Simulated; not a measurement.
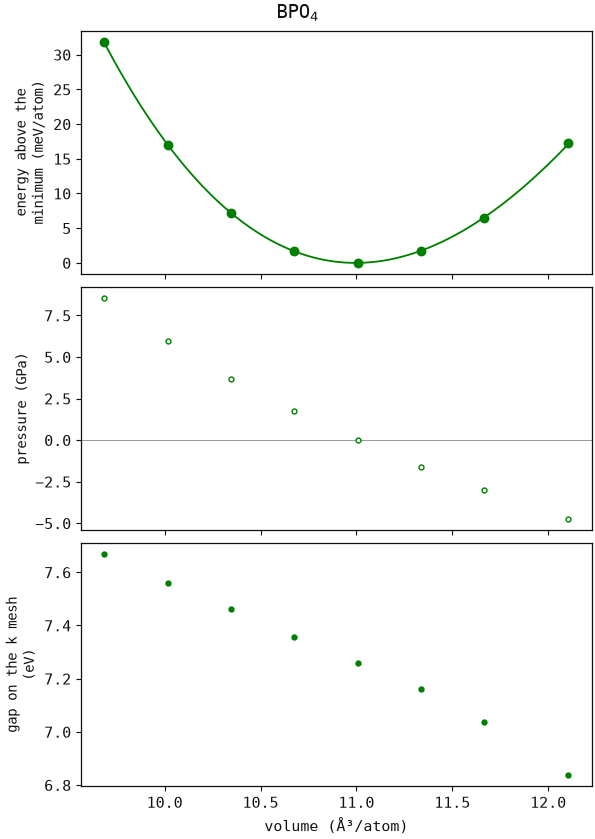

The plot gives the computed energy above the minimum, pressure and gap on the k mesh against volume for BPO₄, space group I-4 (No. 82).

Cell as given: a = 4.593 Å, b = 4.593 Å, c = 4.593 Å, α = 122.23°, β = 122.23°, γ = 86.18°; 6 atoms.

Method: third-order Birch-Murnaghan fit to density functional energies at scaled volumes of the given relaxed cell, shape and atoms relaxed at each volume (as far as symmetry leaves them free); energies count from the fitted minimum; plane waves with PAW datasets, Γ-centred k mesh. Level: PBE, no spin polarisation.

wave cutoff 420 eV; k mesh 8×8×8; occupations Gaussian; smearing width 0.02 eV.

Tabulate the plotted points.

```csv
volume (Å³/atom),energy above the minimum (meV/atom),pressure (GPa),gap on the k mesh (eV)
9.685,31.8,8.53,7.667
10.015,17.0,5.95,7.559
10.345,7.2,3.70,7.461
10.675,1.7,1.74,7.357
11.006,0.0,0.00,7.258
11.336,1.7,-1.62,7.161
11.666,6.5,-3.03,7.036
12.106,17.2,-4.75,6.837
```

Wall-clock times with 6 atoms in the input, where recorded: PBE cell relaxation, 62 s; PBE fixed-volume relaxation (7 runs), 87 s to 2.1 min each. They ran on one thread of Arm Neoverse V1. This isn't a like-for-like benchmark. The hosts were shared with other jobs. The program was a development build.
